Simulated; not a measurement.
Consider InP3 (slab).

```xyz
24
Lattice="5.3996 0.0000 0.0000 0.2877 5.3919 0.0000 0.0000 0.0000 28.7133" Properties=species:S:1:pos:R:3 pbc="T T T"
In    1.3451    1.2752    7.4999
P     4.3014    4.0780    7.6728
P     3.9277    0.8902    7.8660
P     1.0982    3.8746    7.8660
P     1.1842    3.9563   10.0772
P     4.0138    0.9717   10.0772
P     0.8104    0.7684   10.2705
In    3.7668    3.5711   10.4433
In    1.0574    1.0025   12.8851
P     4.0137    3.8053   13.0580
P     3.6399    0.6174   13.2512
P     0.8105    3.6019   13.2512
P     0.8965    3.6835   15.4621
P     3.7260    0.6990   15.4621
P     0.5227    0.4956   15.6554
In    3.4791    3.2984   15.8282
In    0.7697    0.7297   18.2700
P     3.7261    3.5325   18.4428
P     3.3523    0.3446   18.6361
P     0.5227    3.3291   18.6361
P     0.6088    3.4107   20.8473
P     3.4383    0.4262   20.8473
P     0.2350    0.2228   21.0405
In    3.1913    3.0256   21.2134
```

Not relaxed (largest force component 0.9 eV/Å).

These are results of DFT PBEsol, scalar-relativistic, plane waves, PAW, not measurements.

Q: What can the converged valence pseudo-density and electron localisation function tell about the bonding?

A: P–P (2.21 Å): ρ at the midpoint is about 0.76 e/Å³; the ELF peaks at about 0.90 between the atoms.
In–P (2.64 Å): ρ at the midpoint is about 0.39 e/Å³; the ELF peaks at about 0.90 in the valence shell of P, 0.7 Å from its nucleus, and is about 0.55 at the midpoint.

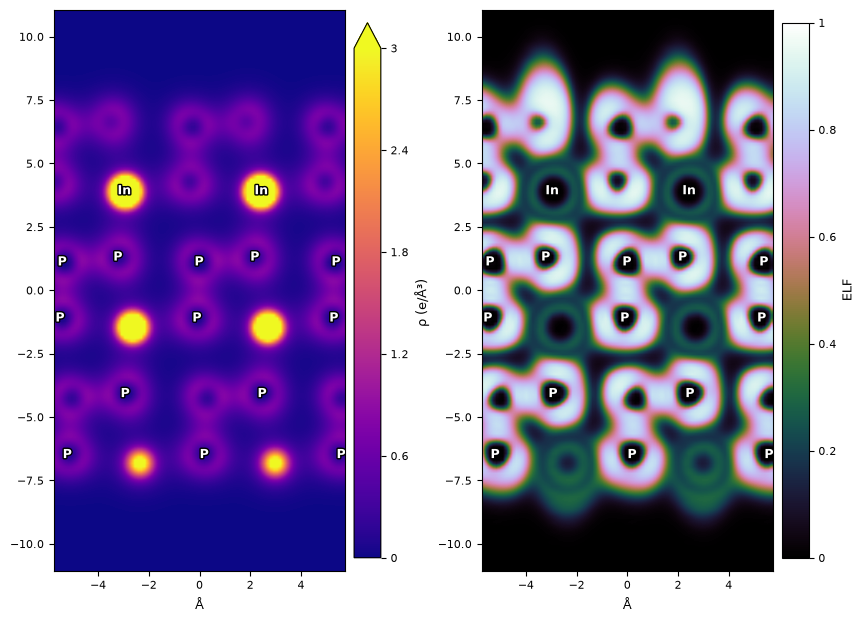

Computed valence pseudo-density and electron localisation function on the (100) plane of the calculation cell, a cut from vacuum to vacuum, in this order. Atoms just off the plane (In, 0.3 Å away and P, 0.3 Å away) can leave unmarked features too.

Core electrons are frozen (PAW), and the valence fields are smoothed inside the atomic spheres.

Run time: the PBEsol single point behind this (24 atoms in its input) took 2.7 min of wall time on 2 threads of Intel Xeon Platinum 8259CL (Skylake/Cascade Lake), with a peak memory of 2 GiB. Launch command: `dft run input.yaml --threads 2 --pin off --max-ram 5120MiB --backend cpu --events-out ev --progress --plain --runs-dir out`. The host was shared, so the time is rough. The program was a development build.
